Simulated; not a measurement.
Start from this file.

```cif
data_structure
_symmetry_space_group_name_H-M 'P 1'
_symmetry_Int_Tables_number 1
_cell_length_a 2.5180
_cell_length_b 2.5180
_cell_length_c 19.6092
_cell_angle_alpha 90.000
_cell_angle_beta 90.000
_cell_angle_gamma 120.000
_cell_volume 107.67
loop_
_atom_site_label
_atom_site_type_symbol
_atom_site_fract_x
_atom_site_fract_y
_atom_site_fract_z
_atom_site_occupancy
C1 C 0.00000 0.00000 0.14525 1
C2 C 0.00000 0.00000 0.72174 1
C3 C 0.00000 0.00000 0.35700 1
C4 C 0.00000 0.00000 0.93350 1
C5 C 0.00000 0.00000 0.27826 1
C6 C 0.00000 0.00000 0.85475 1
C7 C 0.00000 0.00000 0.64300 1
C8 C 0.00000 0.00000 0.06650 1
C9 C 0.66667 0.33333 0.17174 1
C10 C 0.66667 0.33333 0.74824 1
C11 C 0.33333 0.66667 0.38350 1
C12 C 0.33333 0.66667 0.95999 1
C13 C 0.66667 0.33333 0.25176 1
C14 C 0.66667 0.33333 0.82826 1
C15 C 0.33333 0.66667 0.61650 1
C16 C 0.33333 0.66667 0.04001 1
```

### Summarise the structure in words.

The element is carbon. Space group P-6m2 (No. 187), lattice primitive hexagonal. The cell holds 16 atoms. By contacts within bonding range, the coordination numbers are C 3 to 4 (mean 3.9). The contacts within bonding distance build C layers parallel to (001).

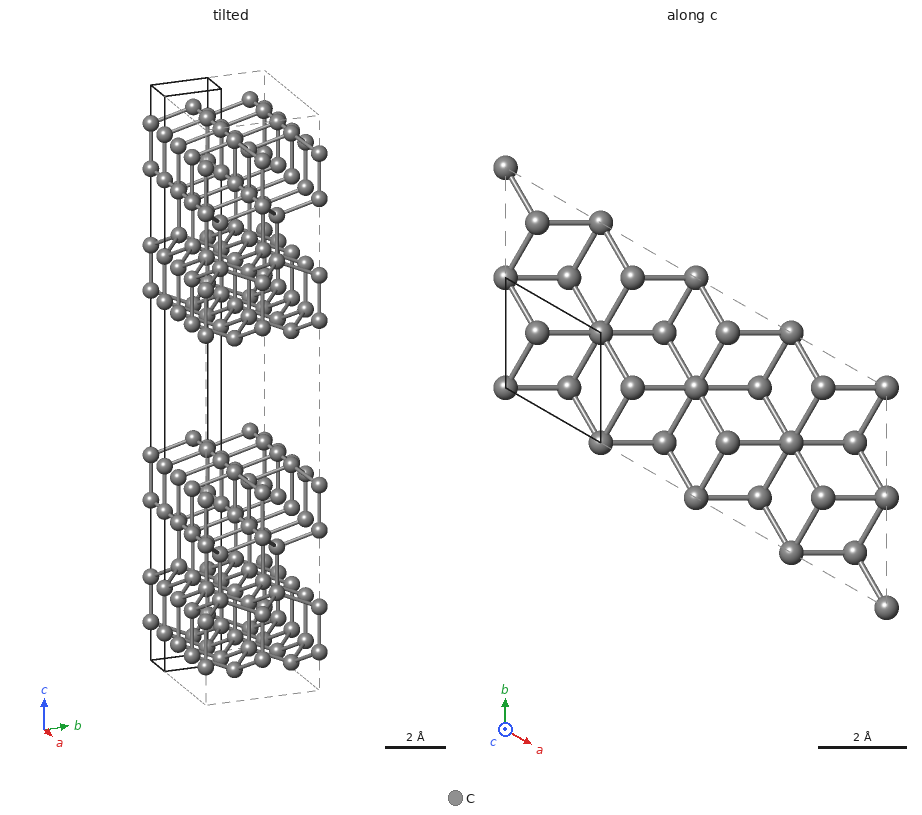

A ball-and-stick rendering, viewed slightly off an axis and along the c axis. The conventional unit cell (solid box) is repeated to 4×2×1 cells. Colours: carbon grey.

Provenance: an entry, possibly a prediction, of the Crystallography Open Database. The crystal was then opened or pressed together across a cut. The program was used for an electronic-structure calculation on it.

At this level of theory the run's own cell isn't at rest (forces up to 4.6 eV/Å), so its distances can differ from those at equilibrium, the more so the softer the solid.

The PBE single point behind this (16 atoms in its input) took 8.8 s on 2 threads of Intel Xeon Platinum 8488C (Sapphire Rapids), with a peak memory of 0.43 GiB. Command: `dft run input.yaml --threads 2 --pin off --max-ram 5120MiB --backend cpu --events-out ev --progress --plain --runs-dir out`. The host was shared with other jobs. The program was a development build.
